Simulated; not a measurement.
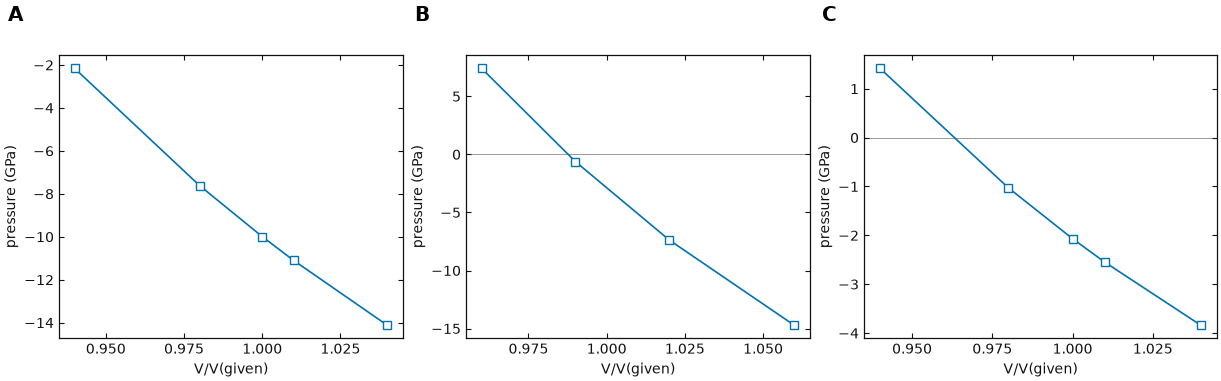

Each panel shows the pressure against V/V(given) for one of these solids: Be₂B, Fm-3m (No. 225), 8.5 Å³/atom; HfRh₃, Pm-3m (No. 221), 15.0 Å³/atom; RbLuS₂, R-3m (No. 166), 26.3 Å³/atom.

Method: periodic Kohn-Sham DFT of a crystal at fixed atoms, scaled to the stated factor times the given cell; pressure positive in compression. Level: PBEsol.

Question: Match the panels to the solids.

Answer: A is Be₂B (pressure from −14.1 GPa to −2.2 GPa); B is HfRh₃ (pressure from −14.7 GPa to 7.4 GPa); C is RbLuS₂ (pressure from −3.842 GPa to 1.418 GPa).

For Be₂B, limits of the calculation: the volumes run don't bracket the minimum of the energy, so any equilibrium value is extrapolated.

For HfRh₃, limits of the calculation: PAW files made with PBE; field gradient without spin-orbit coupling on heavy atoms; no gap: field gradients move with the k mesh; no spin-orbit coupling on heavy atoms.

For RbLuS₂, limits of the calculation: field gradient without spin-orbit coupling on heavy atoms; no spin-orbit coupling on heavy atoms; the atomic fractions, and in a volume scan the shape, are frozen while scaling, which makes layered, chain and framework solids too stiff.

Timing: 14 timed runs behind this (inputs of 3 to 4 atoms) took 3.5 to 72 s of wall time each (median 7.8 s), on one thread of Arm Neoverse V1 or Arm Neoverse V2. Launch command: `dft run input.yaml --threads 1 --pin off --max-ram 4096MiB --backend cpu --events-out ev --progress --plain --runs-dir out`. The hosts were shared, and the program was a development build.
